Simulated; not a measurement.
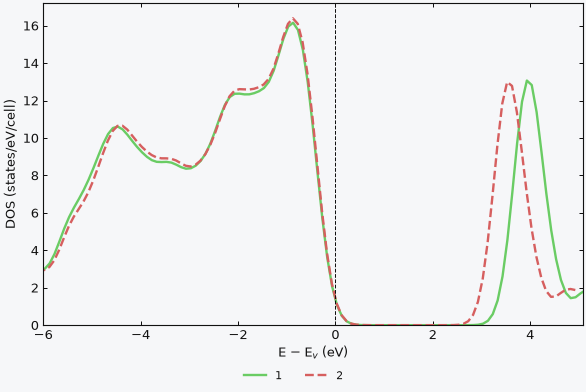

Total densities of states of TiAl$_{2}$O$_{5}$, space group Cmcm (No. 63), 16 atoms in the primitive cell, relaxed with r2SCAN (a = 5.01 Å, b = 5.01 Å, c = 9.67 Å, α = 90.00°, β = 90.00°, γ = 137.96°), by two methods on the same cell. The DOS curves are built from the levels of the k mesh with Gaussians 0.55 eV wide, which also blur the band edges; ripples of that width can come from the mesh. Each is counted from its own valence-band top.

Q: Which curve is which? The methods: r2SCAN, PBE.

A: 1 is r2SCAN; 2 is PBE. r2SCAN gives a gap of 3.47 eV and PBE gives a gap of 3.07 eV.

Settings. r2SCAN: built-in PAW set, no spin polarisation, no spin-orbit coupling, 8×8×4 k mesh, 500 eV cutoff, fixed occupations. PBE: built-in PAW set, no spin polarisation, no spin-orbit coupling, 8×8×4 k mesh, 420 eV cutoff, Fermi-Dirac smearing of 0.02 eV.

Gaps are the smallest over all k points computed. The cell is at 0 GPa in r2SCAN and 6 GPa in PBE. LDA, GGA and most meta-GGA functionals understate gaps. The cell comes from a database of computed structures, and whether it is the stable form of this composition wasn't checked. r2SCAN: the PAW data sets were made with another functional.

Wall time of the runs with 16 atoms in the input: PBE band structure, 21 s; r2SCAN single point, 21 s. They ran on one NVIDIA H100 GPU, with 2 threads of AMD EPYC 7R13 (Zen 3). This isn't a like-for-like benchmark. The hosts were shared, and the program was a development build.
